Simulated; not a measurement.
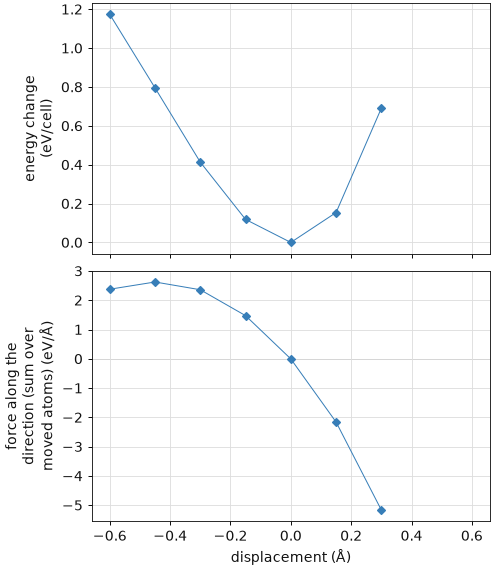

The picture above shows the energy change and force along the direction (sum over moved atoms) against displacement for Ge, space group P6_3/mmc (No. 194).

The given structure:
```yaml
crystal:
  lattice:
    - [3.99697, 0.00000, 0.00000]
    - [-1.99848, 3.46148, 0.00000]
    - [0.00000, 0.00000, 6.59637]
  atoms:
    - { symbol: Ge, position: [0.66667, 0.33333, 0.06291] }
    - { symbol: Ge, position: [0.33333, 0.66667, 0.56291] }
    - { symbol: Ge, position: [0.66667, 0.33333, 0.43709] }
    - { symbol: Ge, position: [0.33333, 0.66667, 0.93709] }
```

Computed with an electronic-structure code: one atom of a crystal moved along a line, all else fixed, by plane-wave density functional theory with PAW datasets, free energies less that of the undisturbed cell; scalar-relativistic. Level: PBEsol, no spin polarisation.

- wave cutoff: 420 eV
- k mesh: 12×12×8
- occupations: Gaussian
- smearing width: 0.15 eV
- k shift: (0, 0, 0) (mesh steps)
- start: relaxed
- moved atom: 1
- direction: (0, 0, 1) (Cartesian unit vector)

The points at displacement 0.450 Å, 0.525 Å and 0.600 Å are left out of the plot. What values does the calculation give there?

| displacement (Å) | energy change (eV/cell) | force along the direction (sum over moved atoms) (eV/Å) |
| --- | --- | --- |
| 0.450 | 1.77 | −9.5 |
| 0.525 | 2.59 | −12.5 |
| 0.600 | 3.66 | −16.2 |

Cost: 10 of the runs behind this (PBEsol single point; inputs of 4 atoms) took 7.2 to 30 s of wall time each (median 19 s), on 1 to 2 threads of AMD EPYC 7R43 (Zen 3) or Intel Xeon Platinum 8488C (Sapphire Rapids). Launch command of the longest: `dft run input.yaml --threads 1 --pin off --max-ram 2560MiB --backend cpu --events-out ev --progress --plain --runs-dir out`. The hosts were shared, and the program was a development build.
